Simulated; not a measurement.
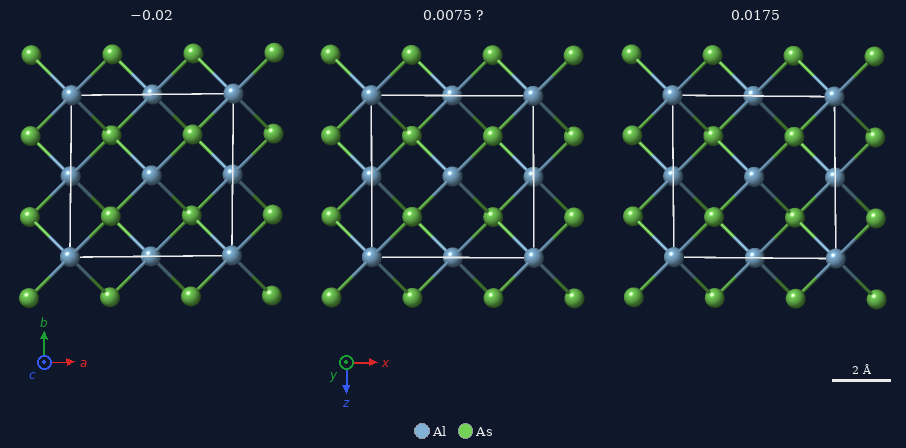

A scan of crystalline AlAs (F-43m): the cell is strained in shear in the xz plane, with the atoms kept at their fractional coordinates. x, y and z are the Cartesian axes of the input. The picture is a ball-and-stick view of the conventional cell (4 times the calculation's cell), seen along the c axis. Lengths and directions refer to the drawn axes.

These are results of an electronic-structure code, DFT PBE, scalar-relativistic, plane waves, PAW, not measurements. Set-up: plane-wave cutoff 420 eV; k-point mesh 8 × 8 × 8; occupations gaussian; smearing width 0.05 eV; no spin polarisation. Energies (free energies at the smearing named) are counted from the cell as listed in its source, which wasn't relaxed.

```tsv
engineering shear strain	ΔE (meV/atom)
−0.0200	2.27
−0.0100	0.57
0.0000	0.00
0.0025	0.03
0.0050	0.14
0.0075	?
0.0125	0.89
0.0150	1.28
0.0175	1.74
```

### Estimate the missing energy from the other rows, and compare with the calculation.

A straight line between the two neighbours gives 0.39 meV/atom. A cubic through the four nearest rows (0.0025, 0.0050, 0.0125, 0.0150) gives, with Lagrange weights, (−0.3000)(0.03) + (1.0000)(0.14) + (0.5000)(0.89) + (−0.2000)(1.28) = 0.32 meV/atom. The calculation gives 0.32 meV/atom, so the cubic is right to the digits shown and the straight line 0.07 meV/atom too high, as the curve bends upwards here.

The whole profile:

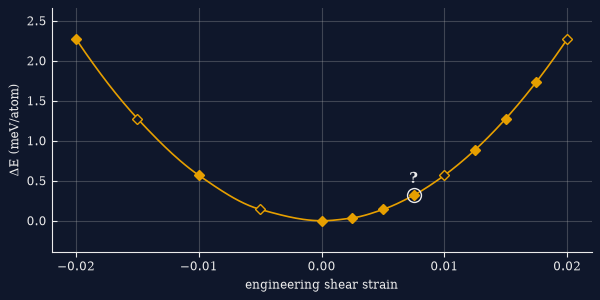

Cost: 9 of the runs behind this (PBE single point; inputs of 2 atoms) took 1.2 to 3.4 s of wall time each (median 3.3 s), on one thread (processor not recorded). The program was a development build.
